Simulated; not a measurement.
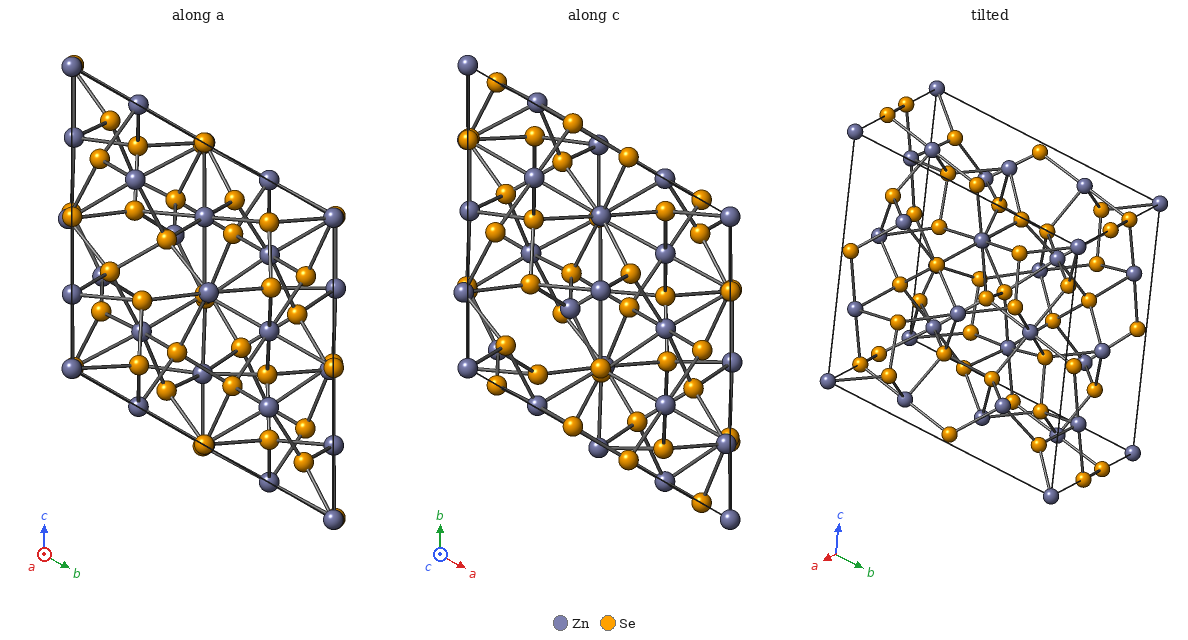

Crystal structure, ball-and-stick style, seen along the a axis, along the c axis and slightly off an axis. The simulation cell is drawn as a box.

Describe this structure.

It has the composition Zn17Se32. Counting shared atoms by their share gives 17 Zn, 32 Se, or 49 atoms. The bonds build a three-dimensional framework.

The structure was taken from a structure listed in the Materials Project, repeated into a supercell with a point defect put in. The atoms were relaxed in a fixed cell with DFT PBE, scalar-relativistic, plane waves, PAW.

Cost: the PBE relaxation behind this (49 atoms in its input) took 9.8 min of wall time on 4 threads of Intel Xeon Platinum 8375C (Ice Lake), with a peak memory of 7.1 GiB. The host was shared with other jobs. The program was a development build.
